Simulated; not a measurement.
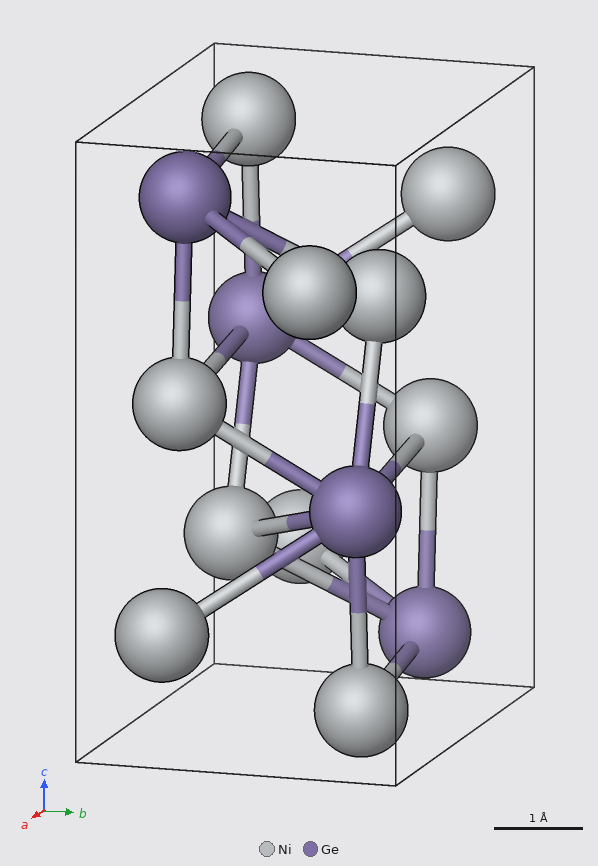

View slightly off an axis, drawn as a ball-and-stick model. The conventional unit cell is outlined; an atom on or near a face, edge or corner is repeated at each equivalent position.

Lattice: a = 5.16 Å, b = 3.84 Å, c = 7.28 Å, α = 90.00°, β = 90.00°, γ = 90.00°.

The bonds drawn are Ge–Ni up to 3.02 Å (cut-off distances).

Question: Work out the formula from the picture.

Answer: Ni$_{2}$Ge. The cell holds 8 Ni, 4 Ge, counting shared atoms by their share.

Question: Give the space group.

Answer: Pnma (No. 62), with Ni on 4c, Ni on 4c and Ge on 4c.

Question: Is the bonded network molecular, chain-like, layered or three-dimensional?

Answer: The bonds build a three-dimensional framework.

Source of the structure: a structure listed in the Materials Project. Earlier steps of the study may have refined or changed the cell and positions. A calculation with the program used it as input.

Cost: the PBE single point behind this (12 atoms in its input) needed 74 s on 4 threads of Intel Xeon 6975P-C (Granite Rapids), with a peak memory of 2.6 GiB. The host was shared, and the program was a development build.
